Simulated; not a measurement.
InSe

Input

```
crystal:
  lattice:
    - [0.0, -4.1107370887, 0.0]
    - [-5.8757745962, 2.0553685443, 0.0050495376]
    - [3.2103428449, 0.0, -8.5407466019]
  atoms:
    - { symbol: In, position: [0.2368583436, 0.2612000554, 0.4686283253] }
    - { symbol: In, position: [-0.0084198737, 0.1956768844, 1.0024979793] }
    - { symbol: In, position: [0.7631416564, 0.7387999446, 0.0313716747] }
    - { symbol: In, position: [1.0084198737, 0.8043231156, 0.4975020207] }
    - { symbol: Se, position: [0.2525531869, 0.6717155617, 0.1977532374] }
    - { symbol: Se, position: [0.438082057, 0.7095549261, 0.6648231926] }
    - { symbol: Se, position: [0.7474468131, 0.3282844383, 0.3022467626] }
    - { symbol: Se, position: [0.561917943, 0.2904450739, 0.8351768074] }
basis:
  ecutwfc: 420
kpoints:
  mp_grid: { grid: [8, 8, 4] }
hamiltonian:
  xc: pbesol
  pseudopotentials: { kind: paw, paw: { folder: soft_1 } }
scf:
  occupations: { method: gaussian, width: 0.05 }
output:
  forces: true
  stress: true
  eigenvalues: true
  write_density: true
  write_potential: true
  elf: true
  volumetric_format: npy
```

Run with:

```sh
dft run input.yaml --threads 4 --pin off --max-ram 8192MiB --backend cpu --events-out ev --progress --plain --runs-dir out
```

Below, planes, directions and counts refer to the conventional cell (a = 4.11 Å, b = 6.22 Å, c = 9.12 Å, α = 109.44°, β = 90.00°, γ = 109.28°).

Space group P-1; a point of a scan over the structure, not its minimum; not relaxed (largest force 1.2 eV/Å); computed pressure about 3 GPa in this cell; PAW files of the earlier set (soft_1).

These are results of an electronic-structure code, DFT PBEsol, scalar-relativistic, plane waves, PAW, not measurements.

**What will maps of the valence pseudo-density and electron localisation function show?**

In–Se (2.61 Å): the density is about 0.42 e/Å³ at the midpoint; the ELF is about 0.50 at the midpoint.

**Does the calculation give a band gap?**

It is gapped, with a Kohn–Sham gap of 0.63 eV on the k-point mesh, an upper bound to the gap of this method.

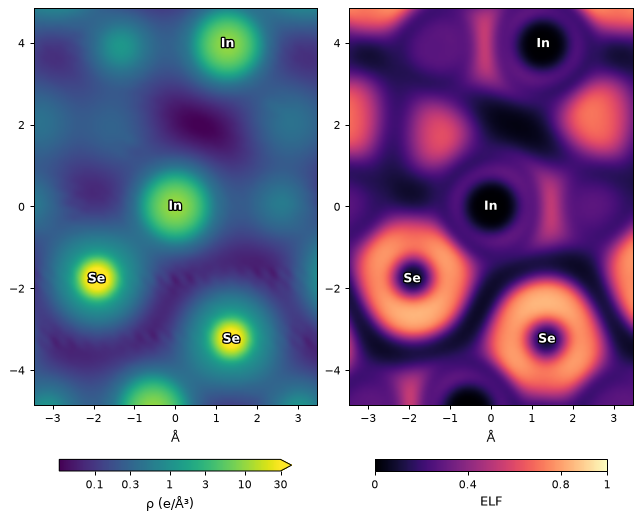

Computed valence pseudo-density and electron localisation function on the (101̄) plane of the conventional cell, in this order. Atoms just off the plane (In, 0.8 Å away) can leave unmarked features too.

The density is the valence pseudo-density of a PAW calculation; it isn't the true density close to the nuclei.

Cost: the PBEsol single point behind this (8 atoms in its input) needed 34 s of wall time on 4 threads of Arm Neoverse V2, with a peak memory of 1.4 GiB. The host was shared with other jobs. The program was a development build.
